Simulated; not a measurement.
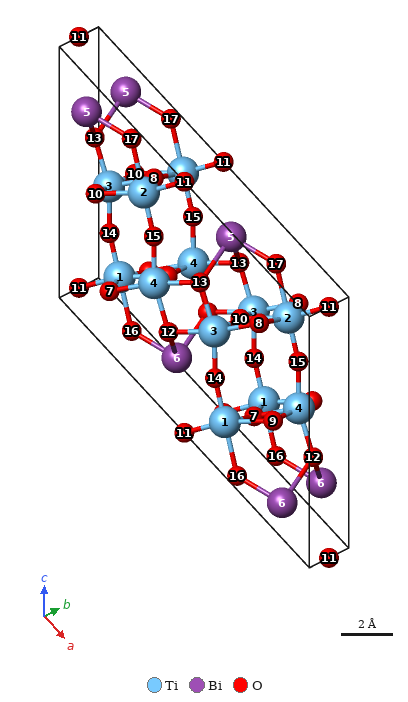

Figure 1. The starting structure (ball-and-stick view of the cell 2 times as large as that of the calculation, set on its symmetry axes, seen slightly off an axis; atoms are numbered from 1 in the order of the input).

# Geometry relaxation, with input and output: Ti4Bi2O11 (part 1 of 3)

- system: Ti4Bi2O11 (C2/m, 17 atoms in the cell)
- method: DFT, PBE, plane-wave PAW, default files, scalar-relativistic, no spin polarisation

The structure derives from an entry of the Crystallography Open Database. It belongs to a series of runs on one base structure; here: ions relaxed at fixed cell. Figures and captions count atoms from 1; the log counts them from 0 in places.

Input:
```yaml
crystal:
  lattice:
    - [7.3206, -1.9016, 0.0]
    - [7.3206, 1.9016, 0.0]
    - [-6.8673639874, 0.0, 7.4717885014]
  atoms:
    - { symbol: Ti, position: [0.6621, 0.6621, 0.2172] }
    - { symbol: Ti, position: [0.3379, 0.3379, 0.7828] }
    - { symbol: Ti, position: [0.6204, 0.6204, 0.5333] }
    - { symbol: Ti, position: [0.3796, 0.3796, 0.4667] }
    - { symbol: Bi, position: [0.1088, 0.1088, 0.8579] }
    - { symbol: Bi, position: [0.8912, 0.8912, 0.1421] }
    - { symbol: O, position: [0.2006, 0.2006, 0.2418] }
    - { symbol: O, position: [0.7994, 0.7994, 0.7582] }
    - { symbol: O, position: [0.8551, 0.8551, 0.4296] }
    - { symbol: O, position: [0.1449, 0.1449, 0.5704] }
    - { symbol: O, position: [0.5, 0.5, 0.0] }
    - { symbol: O, position: [0.4369, 0.4369, 0.3333] }
    - { symbol: O, position: [0.5631, 0.5631, 0.6667] }
    - { symbol: O, position: [0.6225, 0.6225, 0.3497] }
    - { symbol: O, position: [0.3775, 0.3775, 0.6503] }
    - { symbol: O, position: [0.7109, 0.7109, 0.0551] }
    - { symbol: O, position: [0.2891, 0.2891, 0.9449] }
kpoints:
  mp_grid: { grid: [7, 7, 4] }
scf:
  occupations: { method: fermi_dirac, width: 0.02 }
hamiltonian:
  xc: pbe
  pseudopotentials: { kind: paw }
output:
  forces: true
  stress: true
  populations: true
  efg:
    quadrupole_moments_barn: { Ti: 0.247, Bi: -0.516, O: -0.02558 }
    contact_densities: true
  write_density: true
  write_potential: true
  elf: true
  volumetric_format: npy
relax:
  f_tol: 0.02
  max_steps: 60
```

Hardware: 1 thread of Arm Neoverse V1, 24 GiB of memory available, shared host.

Launched with:
```bash
dft run input.yaml --threads 1 --pin off --max-ram 3072MiB --backend cpu --events-out ev --progress --plain --runs-dir out
```

What the program printed:
```
Warning: output.stress: scf.convergence.dr2_threshold = 1e-7 eV (the SCF's general default) is looser than the 1.7e-9 eV advised for a printed stress (1e-10 eV for each atom of the cell: 17). What an SCF threshold leaves in a stress goes as its square root, and in the free energy as the threshold itself, and one threshold admits the most on a small cell: of the crystals measured, under no hybrid functional and no lock of the moments, on runs that ended without the residual-converged pass, on stresses that held no estimate of that error, the worst erred by over 100 MPa in a component at 1e-7 eV an atom and by under 5 at 1e-10. Every solve of this run answers to scf.convergence.dr2_threshold, and the tensor of one is reported: a single SCF on the reported geometry and on this run's grids (its basis.xc_grid and basis.ecutrho_ratio typed), with scf.convergence.dr2_threshold at 1.7e-9 eV or tighter, prints it and tightens no other solve. Else set scf.convergence.dr2_threshold to 1.7e-9 eV or tighter. The threshold is an SCF's pass mark: one that does not reach it within its budget of iterations ends unconverged, or closes short of it on a stop that the run arms, and scf.convergence.dr2_threshold's page says what that costs each kind of run
basis.fft_grid_basis auto: the FFT boxes are laid along the combinations [[1, -1, 0], [0, 1, 0], [1, 0, 1]] of the cell's own vectors, 3.803, 7.564 and 7.723 Å long. The dense box has 27×54×54 points. Along the cell's own vectors, as sized, it would have 54×54×72, 2.67 times as many. Of the 4 symmetry operations that the crystal satisfies within crystal.symmetry.tolerance (time reversal apart; of a slab, those that keep its plane) the dense box along the cell's own vectors carries 4, and the one as laid loses 2 of those. basis.fft_grid_basis: typed keeps the cell's own vectors: state it where this run's energies or levels are differenced outside the engine with another run's, or held beside a run that keeps those vectors. Those combinations have planes normal to reciprocal vector 3, as the cell's own vectors have. Each planar average written beside output.write_density, output.write_potential has a row for each plane of the box: 54. The volumetric files lie along those combinations, not along the cell's own vectors: a cube or XSF file states them, and fields.json those of NumPy files.
Bi: output.efg is read without spin–orbit coupling, which moves field gradients at and beside such atoms by some per cent and up to a factor of two; PAW files take it under magnetization.noncollinear and magnetization.spin_orbit
Engine: dft, aarch64-unknown-linux-gnu
Pseudopotentials: kind: paw
Pseudopotential: Ti, paw, valence charge 12, recommended cutoff 420 eV (normal), Ti.paw
Pseudopotential: Bi, paw, valence charge 15, recommended cutoff 420 eV (normal), Bi.paw
Pseudopotential: O, paw, valence charge 6, recommended cutoff 420 eV (normal), O.paw
Functional definition: PBE
  parameter kappa = 0.804
  parameter beta = 0.06672455060314922
  exchange = pbe_x(kappa = kappa, mu = beta*pi^2/3)
  correlation = pbe_c(beta = beta)
Crystal: 17 atoms, lattice volume = 208.027 Å³
Basis set: ecut = 420 eV, 4067 PW (Γ), FFT grids on a1−a2, a2, a1+a3, exchange–correlation on 54×108×108 points (8 copies of the dense FFT grid, shifted against one another)
Bands: 89, of which v1, the nominal top of the filled ones, is band 72 counted from 1 (71 counted from 0)
Symmetry: 4 space group operations
Space group: C2/m (ITA 12), of the structure as read, at distance tolerance 5.9e-5 Å
k-points: 60 of 196
Non-local potential: Ti, projectors of the file, l = 0: 3, l = 1: 2, l = 2: 3, l = 3: 1
Non-local potential: Bi, projectors of the file, l = 0: 2, l = 1: 2, l = 2: 2, l = 3: 2
Non-local potential: O, projectors of the file, l = 0: 2, l = 1: 2, l = 2: 1
PAW form: soft (Blöchl's): semilocal exchange-correlation on the pseudo side does not see the compensation charge
PAW one-centre angular grid: Ti, 590 points (default); XC on 64 Gauss nodes
PAW one-centre angular grid: Bi, 590 points (default); XC on 64 Gauss nodes
PAW one-centre angular grid: O, 110 points (default); XC on 64 Gauss nodes
Initial density: superposition of atomic densities (neutral atoms: chi_scale 0, normalization atom), corrected by the library's trained network
Initial wavefunctions: pseudopotential atomic-orbital guess
Functional: x = pbe(κ = 0.804, μ = 0.2195149727645171), c = pbe(β = 0.06672455060314922)
SCF iter   1: F=—  HF=-41049.083399 eV  |F-HF|=—  |Δ(HF+E_count)|=         —  Δρ=3.55e-3  dr2=2.47e-2  ethr=1.77e-3  ⟨swp⟩=6.0  Hψ=20696  notcnv=0  defer=110
preconditioner: auto → Resta (q_TF=auto, 2.566 Å⁻¹)  ε∞=5.5  [insulator: Δε(μ)=2.156 eV  Ē_g=12.915 eV  σ=0.020 eV  W_gap=1.00  n_scr=58 (ndim 8)  ℏωp=27.2 eV  f_vac=0.029  D(μ)=0.00/eV (n_scr^D=0)  ε∞_Penn≈5.5]
SCF iter   2: F=—  HF=-41049.082623 eV  |F-HF|=—  |Δ(HF+E_count)|=   7.76e-4  Δρ=2.10e-3  dr2=6.16e-3  ethr=1.72e-5  ⟨swp⟩=2.9  Hψ=10554  notcnv=0  defer=593
SCF iter   3: F=—  HF=-41049.082101 eV  |F-HF|=—  |Δ(HF+E_count)|=   5.22e-4  Δρ=1.01e-3  dr2=1.81e-3  ethr=4.28e-6  ⟨swp⟩=2.0  Hψ=7473  notcnv=0  defer=593
SCF iter   4: F=—  HF=-41049.082353 eV  |F-HF|=—  |Δ(HF+E_count)|=   2.51e-4  Δρ=4.19e-4  dr2=4.24e-4  ethr=1.26e-6  ⟨swp⟩=2.0  Hψ=6307  notcnv=0  defer=593
SCF iter   5: F=—  HF=-41049.082389 eV  |F-HF|=—  |Δ(HF+E_count)|=   3.65e-5  Δρ=1.68e-4  dr2=6.89e-5  ethr=2.95e-7  ⟨swp⟩=2.0  Hψ=7002  notcnv=0  defer=593
SCF iter   6: F=-41049.082392 eV  HF=-41049.082390 eV  |F-HF|=1.77e-6  |Δ(HF+E_count)|=   5.23e-7  Δρ=5.34e-5  dr2=7.75e-6  ethr=6.94e-9  ⟨swp⟩=9.8  Hψ=44357  notcnv=0
SCF 1 converged in 6 iterations: F = -41049.082392 eV  dr2 = 7.75e-6
  greatest PAW one-centre occupation: 0.999 electrons in one spin orbital (limit 2), on the Ti atom at site 3 (counted from 0), in its partial waves of l = 0
relax step   1: F+E_penalty+E_count = -41049.08239152 eV  Δ(F+E_penalty+E_count) = +0.000e0 eV  max|allowed force component| = 3.824e-1 eV/Å  Δτ_max = 0.0000 Å  (6 SCF iters, dr2 threshold 1.00e-5 eV, accepted)
Initial density: handed on by an earlier stage of this run
Initial wavefunctions: those handed on with the density
iter 1 solved again at ethr=1.14e-5 eV; its pass at ethr=3.10e-3 eV (dr2=1.64e-2 eV) is discarded
SCF iter   1: F=—  HF=-41049.114605 eV  |F-HF|=—  |Δ(HF+E_count)|=         —  Δρ=3.07e-3  dr2=1.67e-2  ethr=1.14e-5  ⟨swp⟩=2.0  Hψ=15930  notcnv=0  defer=580
preconditioner: auto → Resta (q_TF=auto, 2.566 Å⁻¹)  ε∞=5.4  [insulator: Δε(μ)=2.163 eV  Ē_g=12.935 eV  σ=0.020 eV  W_gap=1.00  n_scr=58 (ndim 8)  ℏωp=27.2 eV  f_vac=0.029  D(μ)=0.00/eV (n_scr^D=0)  ε∞_Penn≈5.4]
SCF iter   2: F=—  HF=-41049.112274 eV  |F-HF|=—  |Δ(HF+E_count)|=   2.33e-3  Δρ=1.50e-3  dr2=2.90e-3  ethr=1.14e-5  ⟨swp⟩=2.0  Hψ=6872  notcnv=0  defer=580
SCF iter   3: F=—  HF=-41049.111535 eV  |F-HF|=—  |Δ(HF+E_count)|=   7.39e-4  Δρ=7.59e-4  dr2=9.65e-4  ethr=2.01e-6  ⟨swp⟩=2.0  Hψ=7073  notcnv=0  defer=580
SCF iter   4: F=—  HF=-41049.111455 eV  |F-HF|=—  |Δ(HF+E_count)|=   8.05e-5  Δρ=2.94e-4  dr2=1.98e-4  ethr=6.70e-7  ⟨swp⟩=2.0  Hψ=7138  notcnv=0  defer=580
SCF iter   5: F=—  HF=-41049.111432 eV  |F-HF|=—  |Δ(HF+E_count)|=   2.33e-5  Δρ=1.16e-4  dr2=3.03e-5  ethr=1.38e-7  ⟨swp⟩=2.0  Hψ=7160  notcnv=0  defer=580
SCF iter   6: F=-41049.111428 eV  HF=-41049.111430 eV  |F-HF|=2.99e-6  |Δ(HF+E_count)|=   1.18e-6  Δρ=5.56e-5  dr2=5.78e-6  ethr=6.35e-9  ⟨swp⟩=11.2  Hψ=47589  notcnv=0
SCF 2 converged in 6 iterations: F = -41049.111428 eV  dr2 = 5.78e-6
relax step   2: F+E_penalty+E_count = -41049.11142750 eV  Δ(F+E_penalty+E_count) = -2.904e-2 eV  max|allowed force component| = 1.858e-1 eV/Å  Δτ_max = 0.0471 Å  (6 SCF iters, dr2 threshold 9.14e-6 eV, accepted)
SCF iter   1: F=—  HF=-41049.117267 eV  |F-HF|=—  |Δ(HF+E_count)|=         —  Δρ=1.30e-3  dr2=2.43e-3  ethr=1.58e-5  ⟨swp⟩=3.0  Hψ=11592  notcnv=0  defer=598
preconditioner: auto → Resta (q_TF=auto, 2.566 Å⁻¹)  ε∞=5.5  [insulator: Δε(μ)=2.160 eV  Ē_g=12.912 eV  σ=0.020 eV  W_gap=1.00  n_scr=58 (ndim 8)  ℏωp=27.2 eV  f_vac=0.028  D(μ)=0.00/eV (n_scr^D=0)  ε∞_Penn≈5.5]
SCF iter   2: F=—  HF=-41049.116750 eV  |F-HF|=—  |Δ(HF+E_count)|=   5.17e-4  Δρ=6.32e-4  dr2=4.95e-4  ethr=1.69e-6  ⟨swp⟩=2.0  Hψ=6826  notcnv=0  defer=598
SCF iter   3: F=—  HF=-41049.116257 eV  |F-HF|=—  |Δ(HF+E_count)|=   4.93e-4  Δρ=3.26e-4  dr2=1.82e-4  ethr=3.44e-7  ⟨swp⟩=2.0  Hψ=8102  notcnv=0  defer=598
SCF iter   4: F=—  HF=-41049.116235 eV  |F-HF|=—  |Δ(HF+E_count)|=   2.20e-5  Δρ=9.61e-5  dr2=2.31e-5  ethr=1.26e-7  ⟨swp⟩=2.0  Hψ=7251  notcnv=0  defer=598
SCF iter   5: F=—  HF=-41049.116237 eV  |F-HF|=—  |Δ(HF+E_count)|=   2.27e-6  Δρ=6.10e-5  dr2=7.58e-6  ethr=1.61e-8  ⟨swp⟩=2.0  Hψ=6947  notcnv=0  defer=598
SCF iter   6: F=-41049.116236 eV  HF=-41049.116236 eV  |F-HF|=9.98e-8  |Δ(HF+E_count)|=   9.17e-7  Δρ=1.40e-5  dr2=4.44e-7  ethr=1.50e-9  ⟨swp⟩=8.8  Hψ=40153  notcnv=0
SCF 3 converged in 6 iterations: F = -41049.116236 eV  dr2 = 4.44e-7
relax step   3: F+E_penalty+E_count = -41049.11623624 eV  Δ(F+E_penalty+E_count) = -4.809e-3 eV  max|allowed force component| = 6.515e-2 eV/Å  Δτ_max = 0.0161 Å  (6 SCF iters, dr2 threshold 2.16e-6 eV, accepted)
SCF iter   1: F=—  HF=-41049.117518 eV  |F-HF|=—  |Δ(HF+E_count)|=         —  Δρ=8.79e-4  dr2=1.28e-3  ethr=2.12e-5  ⟨swp⟩=2.3  Hψ=9569  notcnv=0  defer=596
preconditioner: auto → Resta (q_TF=auto, 2.566 Å⁻¹)  ε∞=5.4  [insulator: Δε(μ)=2.160 eV  Ē_g=12.918 eV  σ=0.020 eV  W_gap=1.00  n_scr=58 (ndim 8)  ℏωp=27.2 eV  f_vac=0.028  D(μ)=0.00/eV (n_scr^D=0)  ε∞_Penn≈5.4]
SCF iter   2: F=—  HF=-41049.117369 eV  |F-HF|=—  |Δ(HF+E_count)|=   1.50e-4  Δρ=5.03e-4  dr2=4.46e-4  ethr=8.89e-7  ⟨swp⟩=1.2  Hψ=6207  notcnv=0  defer=596
SCF iter   3: F=—  HF=-41049.116883 eV  |F-HF|=—  |Δ(HF+E_count)|=   4.86e-4  Δρ=4.10e-4  dr2=3.40e-4  ethr=3.10e-7  ⟨swp⟩=2.0  Hψ=7311  notcnv=0  defer=596
SCF iter   4: F=—  HF=-41049.116825 eV  |F-HF|=—  |Δ(HF+E_count)|=   5.77e-5  Δρ=7.24e-5  dr2=1.02e-5  ethr=2.36e-7  ⟨swp⟩=2.0  Hψ=7120  notcnv=0  defer=596
SCF iter   5: F=—  HF=-41049.116826 eV  |F-HF|=—  |Δ(HF+E_count)|=   3.88e-7  Δρ=3.71e-5  dr2=3.05e-6  ethr=7.06e-9  ⟨swp⟩=2.0  Hψ=6869  notcnv=0  defer=596
SCF iter   6: F=—  HF=-41049.116826 eV  |F-HF|=—  |Δ(HF+E_count)|=   5.32e-7  Δρ=2.13e-5  dr2=1.01e-6  ethr=2.12e-9  ⟨swp⟩=2.0  Hψ=7110  notcnv=0  defer=596
SCF iter   7: F=-41049.116826 eV  HF=-41049.116826 eV  |F-HF|=3.38e-8  |Δ(HF+E_count)|=   4.91e-8  Δρ=7.08e-6  dr2=1.08e-7  ethr=3.62e-10  ⟨swp⟩=9.7  Hψ=36046  notcnv=0
SCF 4 converged in 7 iterations: F = -41049.116826 eV  dr2 = 1.08e-7
  Residual-converged pass: ⟨swp⟩=1.0  Hψ=5580  notcnv=0  max |occ|·‖R‖ = 7.0e-9 eV (tolerance 1.0e-8 eV)  dr2=1.08e-7  dr2_onsite=5.27e-9  max |Δocc| = 0.0e0
relax step   4: F+E_penalty+E_count = -41049.11682603 eV  Δ(F+E_penalty+E_count) = -5.898e-4 eV  max|allowed force component| = 6.227e-2 eV/Å  Δτ_max = 0.0203 Å  (7 SCF iters, dr2 threshold 5.22e-7 eV, accepted)
SCF iter   1: F=—  HF=-41049.118724 eV  |F-HF|=—  |Δ(HF+E_count)|=         —  Δρ=7.58e-4  dr2=8.64e-4  ethr=2.97e-6  ⟨swp⟩=2.9  Hψ=10959  notcnv=0  defer=596
preconditioner: auto → Resta (q_TF=auto, 2.566 Å⁻¹)  ε∞=5.5  [insulator: Δε(μ)=2.164 eV  Ē_g=12.915 eV  σ=0.020 eV  W_gap=1.00  n_scr=58 (ndim 8)  ℏωp=27.2 eV  f_vac=0.028  D(μ)=0.00/eV (n_scr^D=0)  ε∞_Penn≈5.5]
SCF iter   2: F=—  HF=-41049.118573 eV  |F-HF|=—  |Δ(HF+E_count)|=   1.51e-4  Δρ=3.67e-4  dr2=2.05e-4  ethr=6.00e-7  ⟨swp⟩=2.3  Hψ=9486  notcnv=0  defer=596
SCF iter   3: F=—  HF=-41049.118093 eV  |F-HF|=—  |Δ(HF+E_count)|=   4.81e-4  Δρ=2.05e-4  dr2=6.45e-5  ethr=1.43e-7  ⟨swp⟩=2.0  Hψ=8074  notcnv=0  defer=596
SCF iter   4: F=—  HF=-41049.118089 eV  |F-HF|=—  |Δ(HF+E_count)|=   3.06e-6  Δρ=5.70e-5  dr2=8.11e-6  ethr=4.48e-8  ⟨swp⟩=2.0  Hψ=7999  notcnv=0  defer=596
SCF iter   5: F=—  HF=-41049.118091 eV  |F-HF|=—  |Δ(HF+E_count)|=   1.23e-6  Δρ=5.35e-5  dr2=6.12e-6  ethr=5.63e-9  ⟨swp⟩=2.0  Hψ=7858  notcnv=0  defer=596
SCF iter   6: F=-41049.118090 eV  HF=-41049.118090 eV  |F-HF|=6.16e-8  |Δ(HF+E_count)|=   8.72e-7  Δρ=1.00e-5  dr2=1.70e-7  ethr=3.31e-10  ⟨swp⟩=8.4  Hψ=39240  notcnv=0
SCF 5 converged in 6 iterations: F = -41049.118090 eV  dr2 = 1.70e-7
relax step   5: F+E_penalty+E_count = -41049.11808987 eV  Δ(F+E_penalty+E_count) = -1.264e-3 eV  max|allowed force component| = 4.268e-2 eV/Å  Δτ_max = 0.0081 Å  (6 SCF iters, dr2 threshold 4.77e-7 eV, accepted)
SCF iter   1: F=—  HF=-41049.118777 eV  |F-HF|=—  |Δ(HF+E_count)|=         —  Δρ=8.38e-4  dr2=1.09e-3  ethr=7.80e-6  ⟨swp⟩=3.0  Hψ=10984  notcnv=0  defer=601
preconditioner: auto → Resta (q_TF=auto, 2.566 Å⁻¹)  ε∞=5.5  [insulator: Δε(μ)=2.178 eV  Ē_g=12.912 eV  σ=0.020 eV  W_gap=1.00  n_scr=58 (ndim 8)  ℏωp=27.2 eV  f_vac=0.028  D(μ)=0.00/eV (n_scr^D=0)  ε∞_Penn≈5.5]
SCF iter   2: F=—  HF=-41049.118604 eV  |F-HF|=—  |Δ(HF+E_count)|=   1.73e-4  Δρ=4.18e-4  dr2=2.15e-4  ethr=7.56e-7  ⟨swp⟩=2.2  Hψ=7768  notcnv=0  defer=601
SCF iter   3: F=—  HF=-41049.118147 eV  |F-HF|=—  |Δ(HF+E_count)|=   4.57e-4  Δρ=2.14e-4  dr2=7.26e-5  ethr=1.50e-7  ⟨swp⟩=2.0  Hψ=8098  notcnv=0  defer=601
SCF iter   4: F=—  HF=-41049.118144 eV  |F-HF|=—  |Δ(HF+E_count)|=   3.29e-6  Δρ=6.60e-5  dr2=7.94e-6  ethr=5.04e-8  ⟨swp⟩=2.0  Hψ=7073  notcnv=0  defer=601
SCF iter   5: F=—  HF=-41049.118145 eV  |F-HF|=—  |Δ(HF+E_count)|=   1.18e-6  Δρ=3.71e-5  dr2=2.95e-6  ethr=5.51e-9  ⟨swp⟩=2.0  Hψ=7255  notcnv=0  defer=601
SCF iter   6: F=-41049.118144 eV  HF=-41049.118145 eV  |F-HF|=1.05e-7  |Δ(HF+E_count)|=   2.23e-7  Δρ=1.17e-5  dr2=2.78e-7  ethr=5.95e-10  ⟨swp⟩=8.1  Hψ=39777  notcnv=0
SCF 6 converged in 6 iterations: F = -41049.118144 eV  dr2 = 2.78e-7
relax step   6: F+E_penalty+E_count = -41049.11814449 eV  Δ(F+E_penalty+E_count) = -5.462e-5 eV  max|allowed force component| = 4.398e-2 eV/Å  Δτ_max = 0.0101 Å  (6 SCF iters, dr2 threshold 8.56e-7 eV, accepted)
SCF iter   1: F=—  HF=-41049.118905 eV  |F-HF|=—  |Δ(HF+E_count)|=         —  Δρ=3.70e-4  dr2=2.39e-4  ethr=1.84e-6  ⟨swp⟩=2.0  Hψ=10319  notcnv=0  defer=601
preconditioner: auto → Resta (q_TF=auto, 2.566 Å⁻¹)  ε∞=5.4  [insulator: Δε(μ)=2.175 eV  Ē_g=12.917 eV  σ=0.020 eV  W_gap=1.00  n_scr=58 (ndim 8)  ℏωp=27.2 eV  f_vac=0.028  D(μ)=0.00/eV (n_scr^D=0)  ε∞_Penn≈5.4]
SCF iter   2: F=—  HF=-41049.118403 eV  |F-HF|=—  |Δ(HF+E_count)|=   5.02e-4  Δρ=1.88e-4  dr2=4.55e-5  ethr=1.66e-7  ⟨swp⟩=2.5  Hψ=8106  notcnv=0  defer=601
SCF iter   3: F=—  HF=-41049.118401 eV  |F-HF|=—  |Δ(HF+E_count)|=   2.53e-6  Δρ=1.00e-4  dr2=1.51e-5  ethr=3.16e-8  ⟨swp⟩=2.0  Hψ=8050  notcnv=0  defer=601
SCF iter   4: F=—  HF=-41049.118401 eV  |F-HF|=—  |Δ(HF+E_count)|=   1.65e-7  Δρ=3.69e-5  dr2=2.60e-6  ethr=1.05e-8  ⟨swp⟩=2.0  Hψ=7096  notcnv=0  defer=601
SCF iter   5: F=-41049.118400 eV  HF=-41049.118401 eV  |F-HF|=3.69e-7  |Δ(HF+E_count)|=   1.15e-8  Δρ=1.62e-5  dr2=6.04e-7  ethr=6.31e-10  ⟨swp⟩=10.1  Hψ=40287  notcnv=0
SCF 7 converged in 5 iterations: F = -41049.118400 eV  dr2 = 6.04e-7
  Residual-converged pass: ⟨swp⟩=1.0  Hψ=5582  notcnv=0  max |occ|·‖R‖ = 7.1e-9 eV (tolerance 1.0e-8 eV)  dr2=6.04e-7  dr2_onsite=3.85e-8  max |Δocc| = 0.0e0
relax step   7: F+E_penalty+E_count = -41049.11840029 eV  Δ(F+E_penalty+E_count) = -2.558e-4 eV  max|allowed force component| = 1.087e-2 eV/Å  Δτ_max = 0.0055 Å  (5 SCF iters, dr2 threshold 9.09e-7 eV, accepted)
iter 1 solved again at ethr=4.30e-10 eV; its pass at ethr=3.10e-3 eV (dr2=6.19e-7 eV) is discarded
SCF iter   1: F=—  HF=-41049.118556 eV  |F-HF|=—  |Δ(HF+E_count)|=         —  Δρ=1.64e-5  dr2=6.18e-7  ethr=4.30e-10  ⟨swp⟩=1.0  Hψ=12840  notcnv=0  defer=601
preconditioner: auto → Resta (q_TF=auto, 2.566 Å⁻¹)  ε∞=5.4  [insulator: Δε(μ)=2.174 eV  Ē_g=12.916 eV  σ=0.020 eV  W_gap=1.00  n_scr=58 (ndim 8)  ℏωp=27.2 eV  f_vac=0.028  D(μ)=0.00/eV (n_scr^D=0)  ε∞_Penn≈5.4]
SCF iter   2: F=—  HF=-41049.118401 eV  |F-HF|=—  |Δ(HF+E_count)|=   1.56e-4  Δρ=9.68e-6  dr2=1.98e-7  ethr=4.29e-10  ⟨swp⟩=2.0  Hψ=7350  notcnv=0  defer=601
SCF iter   3: F=-41049.118401 eV  HF=-41049.118401 eV  |F-HF|=1.23e-8  |Δ(HF+E_count)|=   7.80e-9  Δρ=4.77e-6  dr2=5.09e-8  ethr=6.94e-11  ⟨swp⟩=8.9  Hψ=32799  notcnv=0
SCF 8 converged in 3 iterations: F = -41049.118401 eV  dr2 = 5.09e-8
relax step   8: F+E_penalty+E_count = -41049.11840064 eV  Δ(F+E_penalty+E_count) = -3.511e-7 eV  max|allowed force component| = 1.106e-2 eV/Å  Δτ_max = 0.0000 Å  (3 SCF iters, accepted)
```

The run behind this (17 atoms in its input) took 9.5 min (wall time) on one thread of Arm Neoverse V1. The machine was shared, so the time is rough. The program was a development build.
